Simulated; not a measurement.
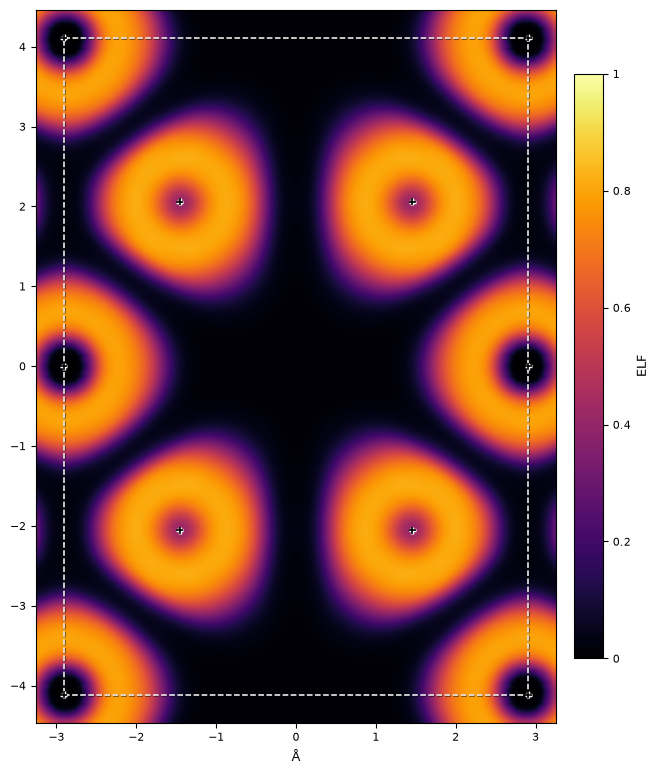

The ELF on a plane through atoms (crosses mark nuclei in the plane).

Computed with DFT, PAW plane waves, r2SCAN.

Candidates:
A. EuF$_{2}$, a = 5.82 Å, b = 5.82 Å, c = 5.82 Å, α = 90.00°, β = 90.00°, γ = 90.00°. Space group Fm-3m; built by placing these elements on a known structure type; site moments Eu: +6.8 μB (×4) in one cell of 12 atoms (parallel moments, as they must be, since the calculation's own cell holds one magnetic site); no Hubbard U on the f states and no spin–orbit coupling; spin-polarised.
B. BaPbO$_{3}$, a = 8.46 Å, b = 8.41 Å, c = 5.96 Å, α = 90.00°, β = 134.65°, γ = 90.00°. Space group C2/m; computed pressure about 6 GPa in this cell.

Question: Which candidate gave the map?

Answer: Candidate A: EuF$_{2}$ on the (011) plane of the conventional cell, which holds Eu and F. Eu–F (2.52 Å): the ELF is about 0.10 at the midpoint; no localised pair shows between them.

Time and hardware: of two timed runs behind this (inputs of 3 to 10 atoms), the shorter needed 18 s of wall time and the longer 69 s, on one thread (processor not recorded). The program was a development build.
